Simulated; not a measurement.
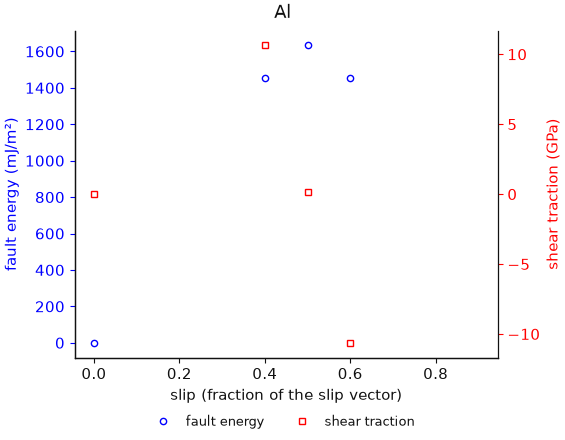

The picture above shows the fault energy and shear traction against slip for Al, space group Im-3m (No. 229).

Starting cell:
```yaml
crystal:
  lattice:
    - [-1.59437, 1.59437, -1.59437]
    - [-1.59437, -1.59437, 1.59437]
    - [0.00000, 6.37747, 6.37747]
  atoms:
    - { symbol: Al, position: [0.00000, 0.00000, 0.87500] }
    - { symbol: Al, position: [0.50000, 0.50000, 0.12500] }
    - { symbol: Al, position: [0.00000, 0.00000, 0.37500] }
    - { symbol: Al, position: [0.50000, 0.50000, 0.62500] }
```

How it was computed, with an electronic-structure code: rigid slide of a crystal across a plane by tilting cell vector c, one fault a cell, unrelaxed, by plane-wave density functional theory with PAW datasets, free energies less that of the undisturbed cell; scalar-relativistic. Level: r2SCAN, no spin polarisation.

| setting | value |
| --- | --- |
| wave cutoff | 500 eV |
| k mesh | 22×22×7 |
| occupations | Gaussian |
| smearing width | 0.15 eV |
| k shift | (0, 0, 0) (mesh steps) |
| start | relaxed |
| height of the cut | 0 (fraction of cell vector c) |
| slip vector | (1, 1) (multiples of cell vectors a and b) |

The points at slip 0.6, 0.7, 0.8 and 0.9 follow from computed ones by symmetry.

The points at slip 0.1, 0.2, 0.3, 0.7, 0.8 and 0.9 are left out of the plot. What values does the calculation give there?

```csv
slip (fraction of the slip vector),fault energy (mJ/m²),shear traction (GPa)
0.1,137.2,8.55
0.2,514.6,14.40
0.3,1012.3,15.85
0.7,1012.3,-15.85
0.8,514.6,-14.40
0.9,137.2,-8.55
```

Timing: 6 of the runs behind this (r2SCAN single point; inputs of 4 atoms) needed 33 to 61 s of wall time each (median 50 s), on 2 threads of Arm Neoverse V2. Launch command: `dft run input.yaml --threads 2 --pin off --max-ram 5120MiB --backend cpu --events-out ev --progress --plain --runs-dir out`. The hosts were shared with other jobs. The program was a development build.
